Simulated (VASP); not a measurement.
# MgSe: 7 runs along one coordinate

System: MgSe (Fm-3m, 2 atoms in the cell).
Method: Kohn-Sham DFT of a periodic cell, PBE, VASP PAW PBE potentials, recommended, no spin polarisation (VASP 6.6.1).

The 7 runs differ only in the geometry, by an even scaling of the cell at fixed fractional positions. The structure derives from an entry of the Crystallography Open Database.

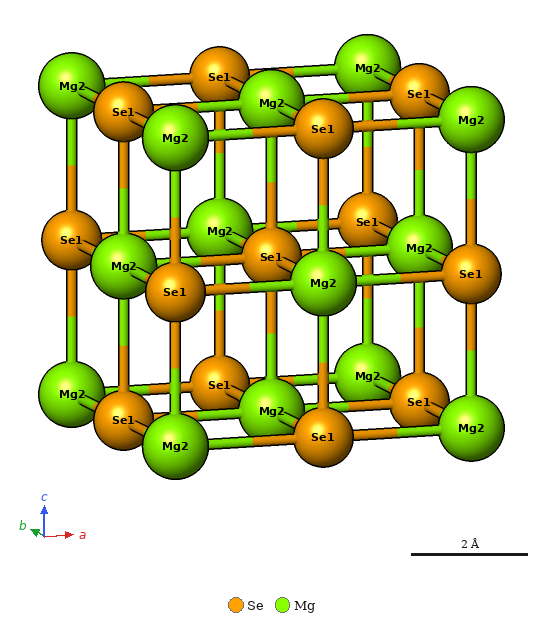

Figure 1. The structure of run 4 (ball-and-stick view of the cell 4 times as large as that of the calculation, set on its symmetry axes, seen slightly off an axis; atoms are numbered from 1 in the order of the input).

## INCAR of run 4
```
SYSTEM = MgSe
PREC     = Accurate       ! precision mode
ENCUT    = 520            ! plane-wave cutoff, eV
EDIFF    = 1E-7           ! SCF threshold, eV
ISMEAR   = -1             ! smearing method
SIGMA    = 0.05           ! smearing width, eV
LREAL    = .FALSE.        ! projectors in reciprocal space
LASPH    = .TRUE.         ! aspherical terms in the spheres
NELM     = 100            ! most SCF steps
ALGO     = Normal         ! electronic algorithm
ISIF     = 2              ! what is computed and relaxed
LWAVE    = .FALSE.        ! write WAVECAR
LCHARG   = .FALSE.        ! write CHGCAR
GGA      = PE             ! functional
NBANDS   = 11             ! bands
```

## KPOINTS of run 4
```
Automatic mesh
0
G
  8 8 8
  0 0 0
```

## POSCAR of run 4
```
MgSe
1.0
    0.0000000000      2.7255000000      2.7255000000
    2.7255000000      0.0000000000      2.7255000000
    2.7255000000      2.7255000000      0.0000000000
Se Mg
1 1
Direct
    0.5000000000      0.5000000000      0.5000000000
    0.0000000000      0.0000000000      0.0000000000
```

Command:
```bash
cat potpaw_PBE.64/Se/POTCAR potpaw_PBE.64/Mg/POTCAR > POTCAR
mpirun -np 1 vasp_std > vasp.out
```

Run 3 has the same physical settings and fractional positions; its lattice vectors (Å) are:
```
   0.000000    2.707208    2.707208
   2.707208    0.000000    2.707208
   2.707208    2.707208    0.000000
```

## Results, with one run withheld

```csv
run,volume per atom (Å³),"free energy per atom, from the lowest run given (meV)",pressure (GPa),gap on the mesh (eV)
1,19.031,34.99,6.74,1.91
2,19.436,20.24,4.96,1.87
3,19.841,?,?,?
4,20.246,3.13,1.91,1.80
5,20.651,0.00,0.60,1.77
6,21.056,0.02,−0.59,1.74
7,21.461,2.90,−1.67,1.70
```

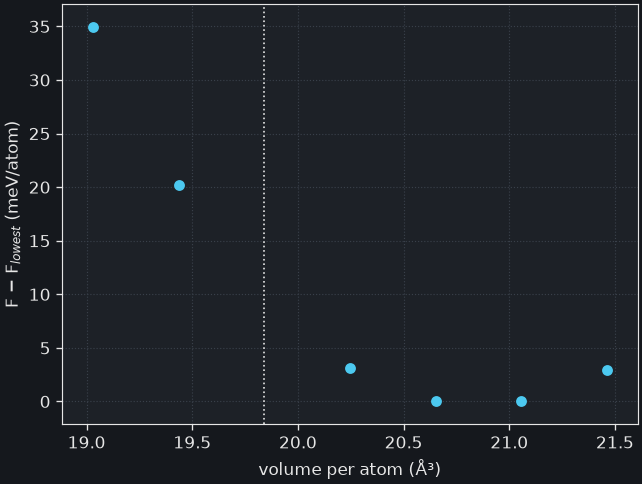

Figure 2. Free energy per atom of the runs given; the dotted line marks run 3.

Fit the runs given and predict run 3.

A cubic polynomial in V^(−2/3) (the Birch–Murnaghan form), fitted to the 6 runs given, misses them by under 0.01 meV per atom. With x = V^(−2/3) − 0.13445 Å⁻², it reads F = 2.6928 + 2510.8 x + 5.1574e+05 x² + 2.4205e+05 x³ (meV per atom). At run 3 it gives 9.76 meV per atom, and the run itself gives 9.76. The slope of the fit gives a pressure −dF/dV of 3.36 GPa there, and the run prints 3.36 GPa. The fit has its minimum at 20.849 Å³ per atom, where V d²F/dV² gives 61.2 GPa: the bulk modulus at this level, since symmetry fixes the shape and the positions. The gap on the mesh goes, without turning, from 1.91 eV in run 1 to 1.70 eV in run 7; run 3 has 1.84 eV. These are gaps of this functional on this mesh, which can miss the band edges; they aren't the measured gap.

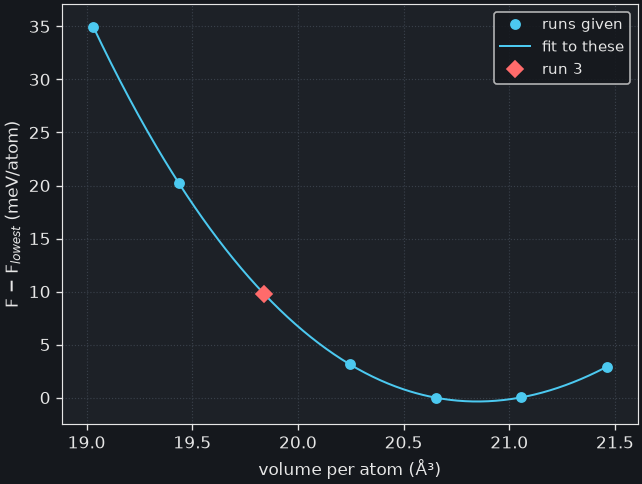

Figure 3. The fit and the withheld run.

## OSZICAR and lines of OUTCAR (run 3)
```
N       E                     dE             d eps       ncg     rms          rms(c)
DAV:   1     0.242767381274E+02    0.24277E+02   -0.34411E+03   654   0.585E+02
DAV:   2    -0.609223511163E+01   -0.30369E+02   -0.28521E+02   768   0.950E+01
DAV:   3    -0.775368846299E+01   -0.16615E+01   -0.16570E+01   811   0.241E+01
DAV:   4    -0.776203101897E+01   -0.83426E-02   -0.83422E-02   720   0.199E+00
DAV:   5    -0.776207317043E+01   -0.42151E-04   -0.42151E-04   775   0.142E-01    0.302E+00
DAV:   6    -0.751213798537E+01    0.24994E+00   -0.42964E-01   707   0.248E+00    0.193E+00
DAV:   7    -0.747052071106E+01    0.41617E-01   -0.20273E-01   722   0.183E+00    0.952E-01
DAV:   8    -0.747026262568E+01    0.25809E-03   -0.93272E-03   704   0.514E-01    0.251E-01
DAV:   9    -0.747017461454E+01    0.88011E-04   -0.26981E-04   704   0.890E-02    0.113E-01
DAV:  10    -0.747018650026E+01   -0.11886E-04   -0.11738E-04   704   0.474E-02    0.226E-02
DAV:  11    -0.747018358727E+01    0.29130E-05   -0.18169E-05   719   0.172E-02    0.524E-03
DAV:  12    -0.747018379014E+01   -0.20287E-06   -0.61342E-07   758   0.462E-03    0.149E-03
DAV:  13    -0.747018376116E+01    0.28981E-07   -0.94423E-09   367   0.540E-04
   1 F= -.74701838E+01 E0= -.74701838E+01  d E =-.389461E-09
[... from OUTCAR:]
  free energy    TOTEN  =        -7.47018376 eV
  energy without entropy =       -7.47018376  energy(sigma->0) =       -7.47018376
 E-fermi :   4.3314     XC(G=0):  -9.5716     alpha+bet : -9.7198
  free  energy   TOTEN  =        -7.4701837612 eV
  energy  without entropy=       -7.4701837608  energy(sigma->0) =       -7.47018376
```

Wall-clock times with 2 atoms in the input: PBE equation of state (6 runs), 17 to 21 s each; PBE single point, 24 s. They ran on one MPI rank of AMD EPYC 7R43 (Zen 3). The times give a sense of scale, and aren't a controlled comparison. The hosts were shared, so the times are rough.
